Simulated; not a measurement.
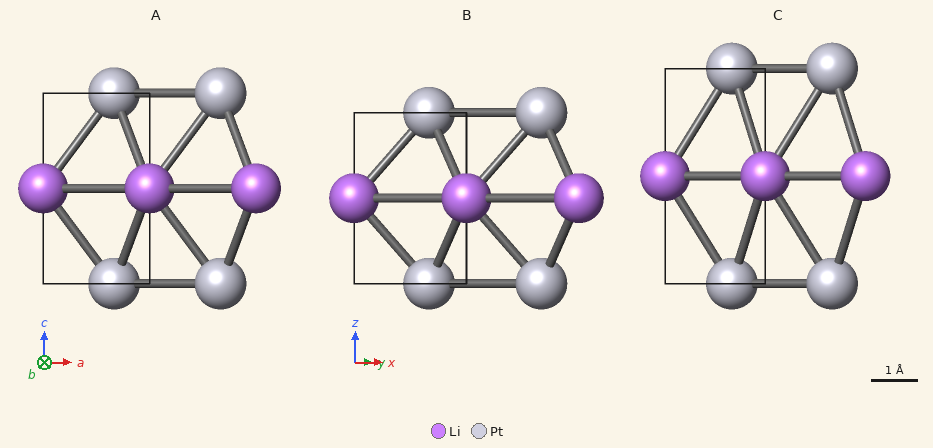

A crystal of LiPt (P-6m2): the ratio of the cell's length along z to its lengths across, counted as 1 for the reference, is changed at fixed volume (a c/a path), with the atoms kept at their fractional coordinates. x, y and z are the Cartesian axes of the input. Style: ball-and-stick. Shown: the cell of the calculation, repeated 2 × 2 × 1 with one cell outlined, along the b axis.

Level of theory: DFT LDA, scalar-relativistic, plane waves, PAW. Set-up: plane-wave cutoff 420 eV; k-point mesh 24 × 24 × 12; occupations gaussian; smearing width 0.15 eV; no spin polarisation. Energies (free energies at the smearing named) are counted from the cell as listed in its source, which wasn't relaxed.

Rank the frames from lowest to highest energy.

Lowest first: A (the relative ratio 1.00, 0.0 meV/atom), B (the relative ratio 0.85, 128.0 meV/atom), C (the relative ratio 1.20, 207.1 meV/atom). Over the whole scan: of the computed points the lowest is at the relative ratio 1.00, 0.0 meV/atom. The unrelaxed reference is under a pressure of −5.2 GPa. The distortion keeps the space group P-6m2. At the relative ratio 1.20 the cell of the drawing goes a 2.728 → 2.567 Å, b 2.728 → 2.567 Å, c 4.226 → 4.772 Å.

Cost: 6 of the runs behind this (LDA single point; inputs of 2 atoms) took 12 to 16 s of wall time each (median 15 s), on one thread (processor not recorded). The program was a development build.
